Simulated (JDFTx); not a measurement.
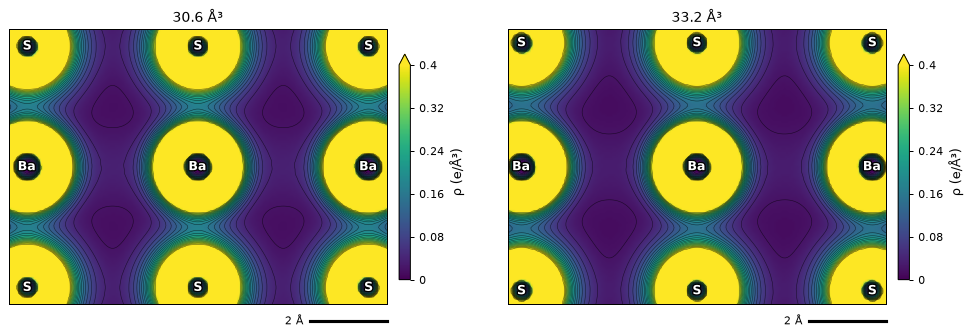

BaS. The valence charge density (pseudo) of cells scaled evenly to different volumes (given per atom above each panel), on the (11̄0) plane of each (indices in the axes of the cell below), at one length scale and on one colour scale.

Theory: JDFTx 1.7.0 (patched build), Kohn-Sham DFT of a periodic cell, PBE, PseudoDojo-SR-PBE-0.5-standard.

In a pseudopotential calculation such maps are meaningful between the atoms, not at the nuclei.

The largest cell:

```
Ba S
1.0
     0.00000    3.21490    3.21490
     3.21490    0.00000    3.21490
     3.21490    3.21490    0.00000
Ba S
1 1
Direct
  0.00000 0.00000 0.00000
  0.50000 0.50000 0.50000
```

| volume (Å³/atom) | Ba–S contact in the plane (Å) | ρ at its midpoint (e/Å³) | pressure (GPa) | gap on the mesh (eV) | 
| --- | --- | --- | --- | --- |
| 30.62 | 3.129 | 0.174 | 4.0 | 2.17 | 
| 31.27 | 3.151 | ? | ? | ? | 
| 33.23 | 3.215 | 0.150 | −0.1 | 2.29 | 

Estimate the missing row, and compare with the calculation.

Over the known rows ln ρ falls by 1.73 per Å of Ba–S distance (the line through the two), which gives 0.168 e/Å³ at 3.151 Å; the calculation gives 0.167 e/Å³. For the pressure, a straight line in volume between the neighbouring rows gives 3.0 GPa; the calculation gives 2.8. For the gap on the mesh, a straight line in volume between the neighbouring rows gives 2.20 eV; the calculation gives 2.20.

Cost: 3 timed runs behind this (PBE equation of state; inputs of 2 atoms) took 68 to 75 s of wall time each, on one thread of AMD EPYC 7R13 (Zen 3). Launch command: `jdftx -c 1 -i BaS.in -o BaS.out`. The hosts were shared, so the times are rough.
